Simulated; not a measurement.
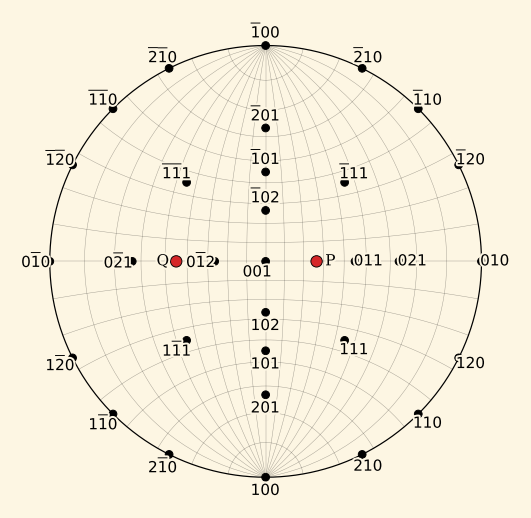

Stereographic projection of plane normals (upper hemisphere) centred on (0 0 1). Crystal: MgPd, coordinates from a relaxation with the program, DFT r2SCAN, scalar-relativistic, plane waves, PAW. Symmetry computed with spglib at a tolerance of 0.002 Å; standard conventional cell.

a = 3.153 Å, b = 3.153 Å, c = 3.153 Å, α = 90.00°, β = 90.00°, γ = 90.00°.

Index the poles marked P, Q.

Answer. P is (0 1 2), 26.6° from the centre; Q is (0 −1 1), 45.0° from the centre.

What is the angle between the normals of (−1 0 0) and (1 2 0), and what are their d_hkl = 1/|g|?

Answer. 116.6°; d = 3.153 Å and 1.410 Å.

Run time: a run of the r2SCAN cell relaxation behind this (2 atoms in its input) took 29 s of wall time on one thread of Arm Neoverse V2. The host was shared, so the time is rough. The program was a development build.
